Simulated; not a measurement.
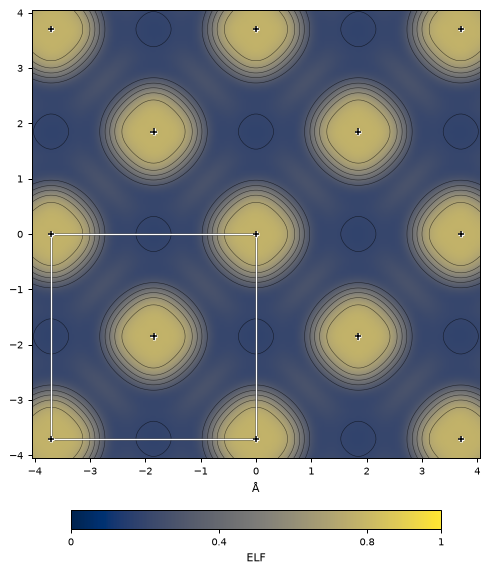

The ELF on a plane through atoms (crosses mark nuclei in the plane).

These are results of an electronic-structure code, DFT PBEsol, scalar-relativistic, plane waves, PAW, not measurements.

Candidates:
A. Rh, a = 3.70 Å, b = 3.70 Å, c = 3.70 Å, α = 90.00°, β = 90.00°, γ = 90.00°. Space group Fm-3m; changed on purpose from its base cell (volume × 0.94); computed pressure about 21 GPa in this cell; computed without spin polarisation.
B. Ti, a = 4.06 Å, b = 4.06 Å, c = 4.06 Å, α = 90.00°, β = 90.00°, γ = 90.00°. Space group Fm-3m; computed without spin polarisation.
C. Ti5Si, a = 4.98 Å, b = 4.98 Å, c = 13.20 Å, α = 90.00°, β = 90.00°, γ = 120.00°. Space group R32; a cell that goes back to a database of computed crystals (as listed there, or changed since), not necessarily the ambient phase; computed without spin polarisation.

### Which system is this?

Candidate A: Rh on the (100) plane of the conventional cell, which holds Rh. Rh–Rh (2.62 Å): the ELF is about 0.25 at the midpoint: no shared electron pair shows on this line.

Wall-clock times, where recorded: PBEsol single point, 6.2 s on one thread of AMD EPYC 7R43 (Zen 3); PBEsol cell relaxation, 25 s on one thread of Intel Xeon at 2.5 GHz (Skylake/Cascade Lake). The times give a sense of scale, and aren't a controlled comparison. The hosts were shared, and the program was a development build.
